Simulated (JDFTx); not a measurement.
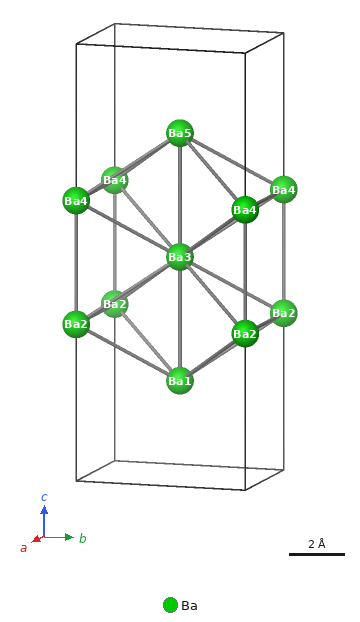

Figure 1. The input geometry (ball-and-stick view of the cell of the calculation, with the vacuum cut short, seen slightly off an axis; atoms are numbered from 1 in the order of the input). An atom can appear more than once, as a periodic image. Near neighbours in the periodic cell (some may lie outside the picture): Ba has 7 Ba at 4.57 Å; Ba has 11 Ba at 4.57 Å; Ba has 12 Ba at 4.57 Å.

Field calculation of Ba

The run: field calculation of Ba (slab, 5 atoms in the cell). Method and program: Kohn-Sham DFT of a periodic cell, PW91, PseudoDojo-SR-PBE-0.5-standard, no spin polarisation (JDFTx 1.7.0 (patched build)).

The structure derives from a Materials Project entry.

### What the program printed
```
*************** JDFTx 1.7.0 (patched build) ***************

Input parsed successfully to the following command list (including defaults):
[... the input with its defaults ...]

---------- Setting up symmetries ----------

Found 8 point-group symmetries of the bravais lattice
Found 4 space-group symmetries with basis
reduced to 4 space-group symmetries with electric field
Applied RMS atom displacement 0 bohrs to make symmetries exact.

---------- Initializing the Grid ----------
R =
[      8.63922            0            0  ]
[            0      12.2177            0  ]
[            0            0      45.6243  ]
unit cell volume = 4815.71
G =
[   0.727286          0          0  ]
[          0   0.514269          0  ]
[          0          0   0.137716  ]
Minimum fftbox size, Smin = [  36  48  176  ]
Chosen fftbox size, S = [  36  48  180  ]

---------- Exchange Correlation functional ----------
Initalized PW91 GGA exchange.
Initalized PW91 GGA correlation.

---------- Setting up pseudopotentials ----------
Width of ionic core gaussian charges (only for fluid interactions / plotting) set to 0

Reading pseudopotential file 'pseudo/Ba.upf':
  'Ba' pseudopotential, 'PBE' functional
  Generated using ONCVPSP code by D. R. Hamann
  10 valence electrons, 3 orbitals, 8 projectors, 1001 radial grid points, with lMax = 3
    5S    l: 0   occupation:  2.0   eigenvalue: -1.237518
    5P    l: 1   occupation:  6.0   eigenvalue: -0.688554
    6S    l: 0   occupation:  2.0   eigenvalue: -0.118700
  Core radius for overlap checks: 2.05 bohrs.

Initialized 1 species with 5 total atoms.

Folded 1 k-points by 3x2x1 to 6 k-points.

---------- Setting up k-points, bands, fillings ----------
Reduced to 4 k-points under symmetry.
Computing the number of bands and number of electrons
Calculating initial fillings.
nElectrons:  50.000000   nBands: 33   nStates: 4

----- Setting up reduced wavefunction bases (one per k-point) -----
average nbasis = 17557.500 , ideal nbasis = 17565.617

---------- Setting up coulomb interaction ----------
Setting up double-sized grid for truncated Coulomb potentials:
R =
[      8.63922            0            0  ]
[            0      12.2177            0  ]
[            0            0      91.2487  ]
unit cell volume = 9631.43
G =
[   0.727286          0          0  ]
[          0   0.514269          0  ]
[          0          0  0.0688578  ]
Chosen fftbox size, S = [  36  48  360  ]
Integer grid location selected as the embedding center:
   Grid: [  0  0  90  ]
   Lattice: [  0  0  0.5  ]
   Cartesian: [  0  0  22.8122  ]
Constructing Wigner-Seitz cell: 6 faces (6 quadrilaterals, 0 hexagons)
Range-separation parameter for embedded mesh potentials due to point charges: 0.636479 bohrs.
Initialized slab truncation along lattice direction 001

---------- Setting up 2D ewald sum ----------
Optimum gaussian width for ewald sums = 6.128930 bohr.
Real space sums over 221 unit cells with max indices [  8  6  0  ]
Reciprocal space sums over 99 terms with max indices [  4  5  0  ]

---------- Allocating electronic variables ----------
Initializing wave functions:  linear combination of atomic orbitals
Note: number of bands (33) exceeds available atomic orbitals (25)
Ba pseudo-atom occupations:   s ( 2 2 )  p ( 6 )
	FillingsUpdate:  mu: -0.000000000  nElectrons: 50.000000
LCAOMinimize: Iter:   0  F: -127.9815345332793868  |grad|_K:  1.125e-03  alpha:  1.000e+00
	FillingsUpdate:  mu: -0.000000000  nElectrons: 50.000000
LCAOMinimize: Iter:   1  F: -127.9838203445628295  |grad|_K:  7.034e-05  alpha:  8.529e-01  linmin: -8.468e-02  cgtest:  1.076e+00
LCAOMinimize: Encountered beta<0, resetting CG.
[... 5 lines of inner loops ...]
LCAOMinimize: 	Wrong curvature in test step, increasing alphaT to 2.948307e+00.
	FillingsUpdate:  mu: -0.000000000  nElectrons: 50.000000
LCAOMinimize: Iter:   4  F: -127.9838303633987948  |grad|_K:  8.845e-09  alpha: -2.047e+00  linmin:  3.993e-02  cgtest: -6.787e-01
LCAOMinimize: Converged (|Delta F|<1.000000e-06 for 2 iters).

-------- Electronic minimization -----------
Will mix electronic density at each iteration.
	FillingsUpdate:  mu: -0.000000000  nElectrons: 50.000000
	FillingsUpdate:  mu: -0.297673789  nElectrons: 50.000000
SCF: Cycle:  0   F: -126.561955390817204   dF: +1.422e+00   |Residual|: 1.679e-01   |deigs|: 2.294e-01
	FillingsUpdate:  mu: -0.291069430  nElectrons: 50.000000
SCF: Cycle:  1   F: -127.090163041081240   dF: -5.282e-01   |Residual|: 1.209e-01   |deigs|: 1.553e-02
	FillingsUpdate:  mu: -0.264519240  nElectrons: 50.000000
SCF: Cycle:  2   F: -128.269473323014722   dF: -1.179e+00   |Residual|: 1.083e-01   |deigs|: 1.825e-02
	FillingsUpdate:  mu: -0.263530633  nElectrons: 50.000000
SCF: Cycle:  3   F: -128.314490945736793   dF: -4.502e-02   |Residual|: 6.313e-02   |deigs|: 9.687e-03
	FillingsUpdate:  mu: -0.257878917  nElectrons: 50.000000
SCF: Cycle:  4   F: -128.135666235883349   dF: +1.788e-01   |Residual|: 4.863e-02   |deigs|: 9.656e-03
	FillingsUpdate:  mu: -0.238878388  nElectrons: 50.000000
SCF: Cycle:  5   F: -128.455531116903558   dF: -3.199e-01   |Residual|: 4.562e-02   |deigs|: 1.962e-02
	FillingsUpdate:  mu: -0.239343049  nElectrons: 50.000000
SCF: Cycle:  6   F: -128.462916293270922   dF: -7.385e-03   |Residual|: 2.692e-02   |deigs|: 3.893e-03
	FillingsUpdate:  mu: -0.223268303  nElectrons: 50.000000
SCF: Cycle:  7   F: -128.394267939989930   dF: +6.865e-02   |Residual|: 2.972e-02   |deigs|: 1.742e-02
	FillingsUpdate:  mu: -0.213678417  nElectrons: 50.000000
SCF: Cycle:  8   F: -128.484512203012400   dF: -9.024e-02   |Residual|: 1.950e-02   |deigs|: 9.811e-03
	FillingsUpdate:  mu: -0.201623465  nElectrons: 50.000000
SCF: Cycle:  9   F: -128.467164659728184   dF: +1.735e-02   |Residual|: 1.729e-02   |deigs|: 1.361e-02
	FillingsUpdate:  mu: -0.195343933  nElectrons: 50.000000
SCF: Cycle: 10   F: -128.468734816881550   dF: -1.570e-03   |Residual|: 1.646e-02   |deigs|: 6.346e-03
	FillingsUpdate:  mu: -0.181373226  nElectrons: 50.000000
SCF: Cycle: 11   F: -128.478036509284209   dF: -9.302e-03   |Residual|: 1.257e-02   |deigs|: 1.358e-02
	FillingsUpdate:  mu: -0.161897169  nElectrons: 50.000000
SCF: Cycle: 12   F: -128.459382602739538   dF: +1.865e-02   |Residual|: 1.300e-02   |deigs|: 1.947e-02
	FillingsUpdate:  mu: -0.144281857  nElectrons: 50.000000
SCF: Cycle: 13   F: -128.456361411949842   dF: +3.021e-03   |Residual|: 1.948e-02   |deigs|: 1.758e-02
	FillingsUpdate:  mu: -0.137212942  nElectrons: 50.000000
SCF: Cycle: 14   F: -128.458224114485404   dF: -1.863e-03   |Residual|: 1.657e-02   |deigs|: 7.015e-03
	FillingsUpdate:  mu: -0.126268836  nElectrons: 50.000000
SCF: Cycle: 15   F: -128.477317879800779   dF: -1.909e-02   |Residual|: 1.140e-02   |deigs|: 1.116e-02
	FillingsUpdate:  mu: -0.108855559  nElectrons: 50.000000
SCF: Cycle: 16   F: -128.489446210729170   dF: -1.213e-02   |Residual|: 7.692e-03   |deigs|: 1.777e-02
	FillingsUpdate:  mu: -0.104489056  nElectrons: 50.000000
SCF: Cycle: 17   F: -128.490436911639733   dF: -9.907e-04   |Residual|: 6.155e-03   |deigs|: 4.260e-03
	FillingsUpdate:  mu: -0.102361979  nElectrons: 50.000000
SCF: Cycle: 18   F: -128.491338945057947   dF: -9.020e-04   |Residual|: 5.629e-03   |deigs|: 2.143e-03
	FillingsUpdate:  mu: -0.106770107  nElectrons: 50.000000
SCF: Cycle: 19   F: -128.490644733573447   dF: +6.942e-04   |Residual|: 5.992e-03   |deigs|: 4.391e-03
	FillingsUpdate:  mu: -0.104822761  nElectrons: 50.000000
SCF: Cycle: 20   F: -128.491327168302007   dF: -6.824e-04   |Residual|: 5.414e-03   |deigs|: 1.940e-03
	FillingsUpdate:  mu: -0.090532793  nElectrons: 50.000000
SCF: Cycle: 21   F: -128.491378868317128   dF: -5.170e-05   |Residual|: 3.952e-03   |deigs|: 1.424e-02
	FillingsUpdate:  mu: -0.091291970  nElectrons: 50.000000
SCF: Cycle: 22   F: -128.492096845229611   dF: -7.180e-04   |Residual|: 2.559e-03   |deigs|: 7.887e-04
	FillingsUpdate:  mu: -0.090406041  nElectrons: 50.000000
SCF: Cycle: 23   F: -128.492079747309191   dF: +1.710e-05   |Residual|: 1.402e-03   |deigs|: 9.573e-04
	FillingsUpdate:  mu: -0.091304667  nElectrons: 50.000000
SCF: Cycle: 24   F: -128.492189627892515   dF: -1.099e-04   |Residual|: 9.474e-04   |deigs|: 8.961e-04
	FillingsUpdate:  mu: -0.089926577  nElectrons: 50.000000
SCF: Cycle: 25   F: -128.492211794601843   dF: -2.217e-05   |Residual|: 4.235e-04   |deigs|: 1.351e-03
	FillingsUpdate:  mu: -0.088586087  nElectrons: 50.000000
SCF: Cycle: 26   F: -128.492214471779704   dF: -2.677e-06   |Residual|: 3.197e-04   |deigs|: 1.334e-03
	FillingsUpdate:  mu: -0.087980548  nElectrons: 50.000000
SCF: Cycle: 27   F: -128.492218967121801   dF: -4.495e-06   |Residual|: 2.315e-04   |deigs|: 6.033e-04
	FillingsUpdate:  mu: -0.087852970  nElectrons: 50.000000
SCF: Cycle: 28   F: -128.492220118303607   dF: -1.151e-06   |Residual|: 8.909e-05   |deigs|: 1.277e-04
	FillingsUpdate:  mu: -0.087656636  nElectrons: 50.000000
SCF: Cycle: 29   F: -128.492220623909219   dF: -5.056e-07   |Residual|: 5.788e-05   |deigs|: 1.973e-04
	FillingsUpdate:  mu: -0.087650766  nElectrons: 50.000000
SCF: Cycle: 30   F: -128.492220906048800   dF: -2.821e-07   |Residual|: 3.533e-05   |deigs|: 1.037e-05
	FillingsUpdate:  mu: -0.087680370  nElectrons: 50.000000
SCF: Cycle: 31   F: -128.492221037448616   dF: -1.314e-07   |Residual|: 1.740e-05   |deigs|: 3.125e-05
	FillingsUpdate:  mu: -0.087662416  nElectrons: 50.000000
SCF: Cycle: 32   F: -128.492221134898955   dF: -9.745e-08   |Residual|: 1.254e-05   |deigs|: 1.858e-05
	FillingsUpdate:  mu: -0.087666178  nElectrons: 50.000000
SCF: Cycle: 33   F: -128.492221181108590   dF: -4.621e-08   |Residual|: 8.767e-06   |deigs|: 6.569e-06
	FillingsUpdate:  mu: -0.087666323  nElectrons: 50.000000
SCF: Cycle: 34   F: -128.492221219871880   dF: -3.876e-08   |Residual|: 6.275e-06   |deigs|: 4.088e-06
	FillingsUpdate:  mu: -0.087665922  nElectrons: 50.000000
SCF: Cycle: 35   F: -128.492221244413656   dF: -2.454e-08   |Residual|: 3.732e-06   |deigs|: 3.525e-06
	FillingsUpdate:  mu: -0.087665503  nElectrons: 50.000000
SCF: Cycle: 36   F: -128.492221269255481   dF: -2.484e-08   |Residual|: 5.281e-06   |deigs|: 4.584e-06
	FillingsUpdate:  mu: -0.087665386  nElectrons: 50.000000
SCF: Cycle: 37   F: -128.492221283285403   dF: -1.403e-08   |Residual|: 4.478e-06   |deigs|: 4.690e-06
	FillingsUpdate:  mu: -0.087665601  nElectrons: 50.000000
SCF: Cycle: 38   F: -128.492221296568573   dF: -1.328e-08   |Residual|: 6.225e-06   |deigs|: 4.359e-06
	FillingsUpdate:  mu: -0.087664719  nElectrons: 50.000000
SCF: Cycle: 39   F: -128.492221305067943   dF: -8.499e-09   |Residual|: 9.657e-06   |deigs|: 4.372e-06
	FillingsUpdate:  mu: -0.087666022  nElectrons: 50.000000
SCF: Cycle: 40   F: -128.492221314363576   dF: -9.296e-09   |Residual|: 8.077e-06   |deigs|: 4.657e-06
SCF: Converged (|Delta E|<1.000000e-08 for 2 iters).

Setting wave functions to eigenvectors of Hamiltonian
Converging empty states (this may take a while):
EmptyStates: None of the convergence criteria satisfied.
|deigs|: 4.865e-04

# Ionic positions in lattice coordinates:
ion Ba   0.500000000000000   0.500000000000000   0.310644451100000 0
ion Ba   0.000000000000000   0.000000000000000   0.405322225500000 0
ion Ba   0.500000000000000   0.500000000000000   0.500000000000000 1
ion Ba   0.000000000000000   0.000000000000000   0.594677774500000 1
ion Ba   0.500000000000000   0.500000000000000   0.689355548900000 1

# Forces in Cartesian coordinates:
force Ba   0.000000000000000   0.000000000000000   0.001393436934343 0
force Ba   0.000000000000000   0.000000000000000  -0.001463853024665 0
force Ba   0.000000000000000   0.000000000000000  -0.000028424523522 1
force Ba   0.000000000000000   0.000000000000000   0.001345805901022 1
force Ba   0.000000000000000   0.000000000000000  -0.001201962536189 1

# Energy components:
   Eewald =     -616.7585824844591116
Eexternal =       -0.0034600320724049
       EH =     -515.2022423734164249
     Eloc =      973.0130104869592742
      Enl =       19.3470548269709646
      Exc =      -32.6378146261791002
 Exc_core =       11.5826474883783330
       KE =       32.1699304289013526
-------------------------------------
     Etot =     -128.4894562849171393
       TS =        0.0027650294464333
-------------------------------------
        F =     -128.4922213143635759

IonicMinimize: Iter:   0  F: -128.492221314363576  |grad|_K:  6.015e-04
IonicMinimize: None of the convergence criteria satisfied after 0 iterations.

#--- Lowdin population analysis ---
# oxidation-state Ba +0.573 +0.555 +0.698 +0.560 +0.624

Dumping 'run.eigStats' ...
	eMin: -1.178966 at state 0 ( [ +0.000000 +0.000000 +0.000000 ] spin 0 )
	HOMO: -0.089338 at state 0 ( [ +0.000000 +0.000000 +0.000000 ] spin 0 )
	mu  : -0.087672
	LUMO: -0.084888 at state 2 ( [ +0.333333 +0.000000 +0.000000 ] spin 0 )
	eMax: -0.042205 at state 1 ( [ +0.000000 +0.500000 +0.000000 ] spin 0 )
	HOMO-LUMO gap: +0.004449
	Optical gap  : +0.005420 at state 2 ( [ +0.333333 +0.000000 +0.000000 ] spin 0 )
WARNING: the last solve of the electrons (or of bands or displaced states from it) ended unconverged.
Done!
```

The run was set up as follows.

### Input
```
include Ba.lattice
coords-type Lattice
include Ba.ionpos

ion-species pseudo/Ba.upf
elec-cutoff 18
elec-ex-corr gga-PW91
kpoint-folding 3 2 1
elec-smearing Fermi 0.0018374661
elec-n-bands 33
electronic-SCF nIterations 100 energyDiffThreshold 1e-08
electronic-minimize nIterations 30 energyDiffThreshold 1e-7
coulomb-interaction Slab 001
coulomb-truncation-embed 0.000000 0.000000 0.500000
electric-field 0 0 -0.00388938
converge-empty-states yes
forces-output-coords Cartesian

dump-name run.$VAR
dump End Ecomponents EigStats BandEigs Kpoints Forces Dipole ElecDensity Dtot KEdensity
```

### File Ba.lattice
```
lattice \
    8.6392206531     0.0000000000     0.0000000000 \
    0.0000000000    12.2177030159     0.0000000000 \
    0.0000000000     0.0000000000    45.6243331755
```

### File Ba.ionpos
```
ion Ba     0.5000000000     0.5000000000     0.3106444511 0
ion Ba     0.0000000000     0.0000000000     0.4053222255 0
ion Ba     0.5000000000     0.5000000000     0.5000000000 1
ion Ba     0.0000000000     0.0000000000     0.5946777745 1
ion Ba     0.5000000000     0.5000000000     0.6893555489 1
```

Launch command:
```bash
jdftx -c 1 -i Ba.in -o Ba.out
```

### Summary

| quantity | value |
| --- | --- |
| outcome | converged |
| electrons treated | 50 |
| free energy | −3496.4515 eV |
| Fermi energy | −2.386 eV |
| gap on the k-point mesh | none (metallic) |
| largest force (length of the vector) | 0.075 eV/Å |
| dipole moment | 2.26 D |
| hardware | 1 thread of AMD EPYC (Zen 5), 16 GiB of memory available, shared host |
| wall time | 2.4 min |
| peak memory | 0.29 GiB |

### Notes

Notes on the run: WARNING: the last solve of the electrons (or of bands or displaced states from it) ended unconverged. Points of doubt noted for this run: coarse mesh; forces on coarse density grid; slab dipole by some per cent. The k-point mesh may be coarse for a cell of this size, so the results may not be converged.
